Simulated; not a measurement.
Read the following structure.

```cif
data_structure
_symmetry_space_group_name_H-M 'P 1'
_symmetry_Int_Tables_number 1
_cell_length_a 4.3205
_cell_length_b 4.3205
_cell_length_c 7.1303
_cell_angle_alpha 90.000
_cell_angle_beta 90.000
_cell_angle_gamma 120.000
_cell_volume 115.27
loop_
_atom_site_label
_atom_site_type_symbol
_atom_site_fract_x
_atom_site_fract_y
_atom_site_fract_z
_atom_site_occupancy
Ga1 Ga 0.66667 0.33333 0.50058 1
Ga2 Ga 0.33333 0.66667 0.00058 1
Sb1 Sb 0.66667 0.33333 0.87442 1
Sb2 Sb 0.33333 0.66667 0.37442 1
```

**Characterise the structure given above.**

The structure is one of GaSb. It takes space group P6_3mc (No. 186) on a primitive hexagonal lattice. The arrangement is known as wurtzite. Atoms per cell: 4 (2 Ga, 2 Sb). The neighbours of Ga are four Sb in a tetrahedral arrangement at 2.65 to 2.67 Å. The neighbours of Sb are four Ga in a tetrahedral arrangement at 2.65 to 2.67 Å. The bonds build a three-dimensional framework.

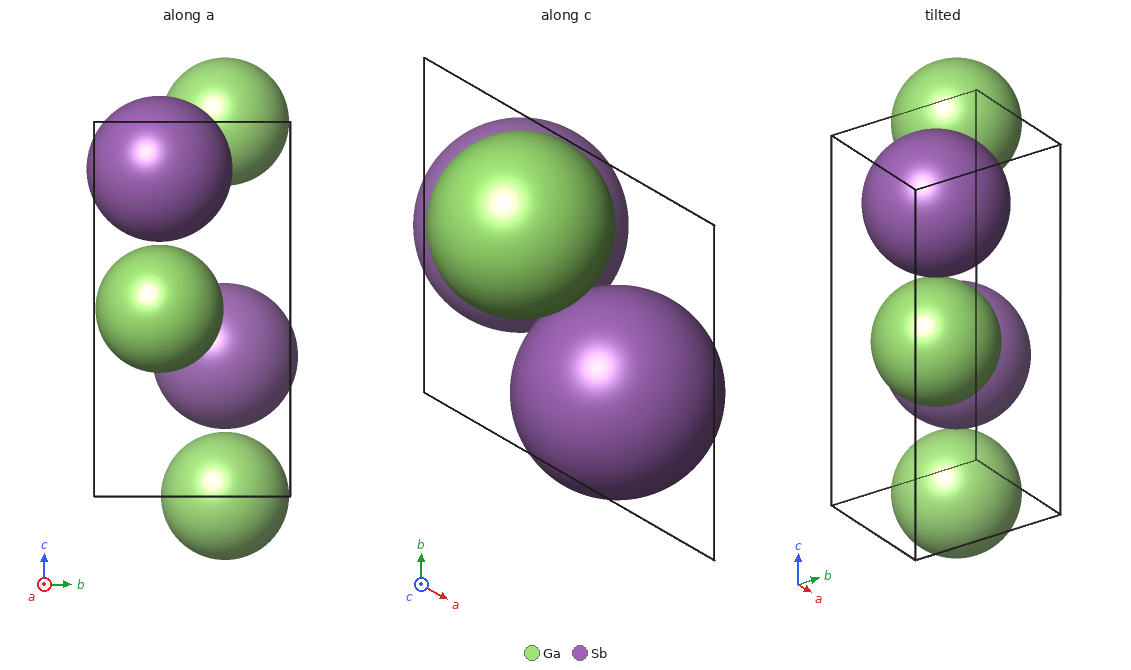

An orthographic space-filling view of the structure, along the a axis, along the c axis and slightly off an axis. The wireframe shows the conventional unit cell.

The structure was taken from a structure listed in the Materials Project, with elements exchanged, so it need not be a known form of the compound. Earlier steps of the study may have refined or changed the cell and positions. It was run through an electronic-structure code as a DFT input.

Run time: the run behind this (4 atoms in its input, 3 SCF iterations) took 71 s of wall time on one thread of virtual AMD Turin (Zen 5), with a peak memory of 0.72 GiB. Launch command: `dft run input.yaml --threads 1 --pin off --max-ram 2560MiB --backend cpu --events-out ev --progress --plain --runs-dir out`. The host was shared, and the program was a development build.
